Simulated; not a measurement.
Here is a crystal structure:

```
Ti O
1.0
     9.52233    0.00000    0.00000
     0.00000    2.97589    0.00000
     0.00000    0.00000    4.97009
Ti O
4 8
Direct
  0.63782 0.25000 0.41930
  0.36218 0.75000 0.58070
  0.86218 0.75000 0.91930
  0.13782 0.25000 0.08070
  0.76670 0.25000 0.13401
  0.23330 0.75000 0.86599
  0.73330 0.75000 0.63401
  0.26670 0.25000 0.36599
  0.46952 0.25000 0.70323
  0.53048 0.75000 0.29677
  0.03048 0.75000 0.20323
  0.96952 0.25000 0.79677
```

### What does this file describe?

The structure is one of TiO$_{2}$. The symmetry is that of Pnma (No. 62), on a primitive orthorhombic lattice. It has 12 atoms to the cell (4 Ti, 8 O). About every Ti there are six O in a distorted octahedral arrangement at 1.88 to 2.14 Å. Each O has three Ti at 1.88 to 2.14 Å. Some metal-metal contacts may not be counted. The bonds build a three-dimensional framework.

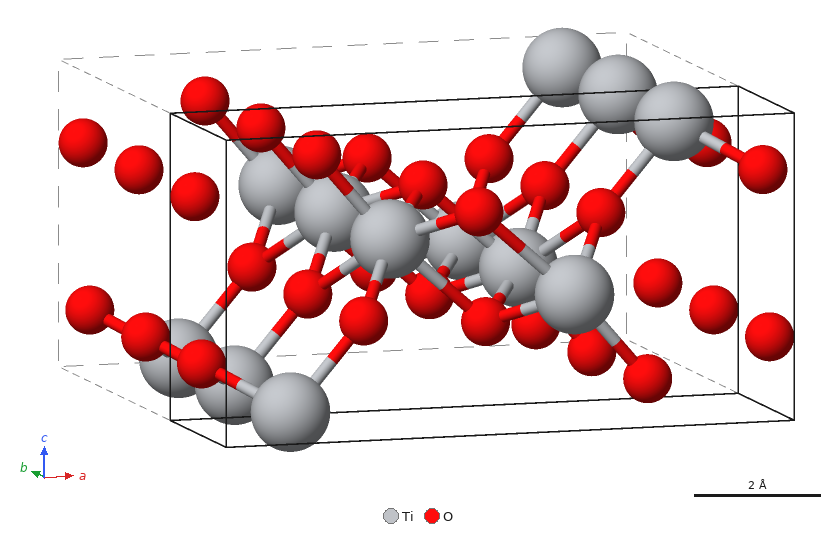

A ball-and-stick rendering, viewed slightly off an axis. The drawing covers 1×3×1 cells, and the solid lines enclose one conventional unit cell. Colours: titanium light grey, oxygen red.

Provenance: a structure as deposited in the Crystallography Open Database. The structure drawn was relaxed with DFT PBE, scalar-relativistic, plane waves, PAW.

Time and hardware: the PBE cell relaxation behind this (12 atoms in its input) took 4.8 min on 2 threads of Arm Neoverse V2, with a peak memory of 0.74 GiB. Launch command: `dft run input.yaml --threads 2 --pin off --max-ram 5120MiB --backend cpu --events-out ev --progress --plain --runs-dir out`. The host was shared, so the time is rough. The program was a development build.
